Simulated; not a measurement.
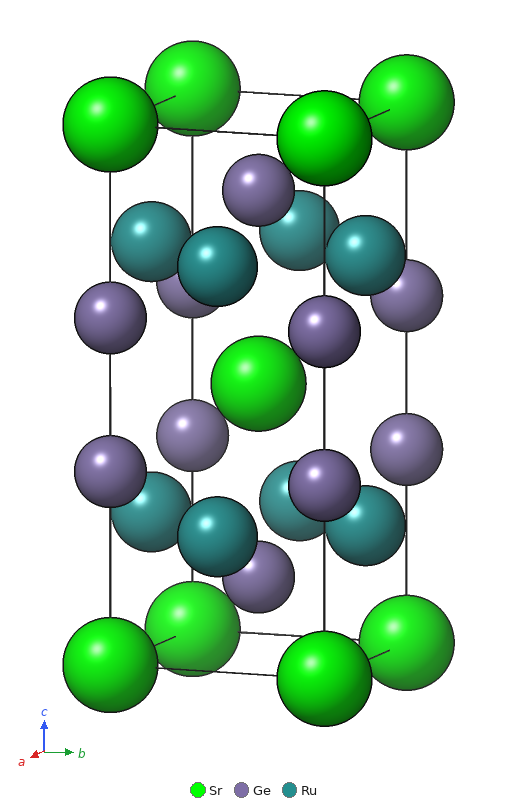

Structure drawing (spheres-only), viewed slightly off an axis. The frame is the conventional unit cell; atoms at its boundary are shown with their periodic copies.

**Which compound is drawn?**

SrGe2Ru2. The cell holds 2 Sr, 4 Ge, 4 Ru, counting shared atoms by their share.

**Identify the Bravais lattice.**

Body-centred tetragonal.

**Space group?**

I4/mmm (No. 139), with Sr on 2a, Ge on 4e and Ru on 4d.

**What structure family is shown?**

ThCr₂Si₂ type.

Provenance: a structure listed in the Materials Project. Earlier steps of the study may have refined or changed the cell and positions. A calculation with the program used it as input.

At this level of theory the cell isn't at rest (stretched, at -14 GPa and force components up to 1.1 eV/Å), so its distances can differ from those at equilibrium, the more so the softer the solid.

Timing: the LDA single point behind this (5 atoms in its input) took 11 s of wall time on one thread (processor not recorded). Launch command: `dft run input.yaml --threads 1 --pin off --max-ram 1331MiB --backend cpu --events-out ev --progress --plain --runs-dir out`. The program was a development build.
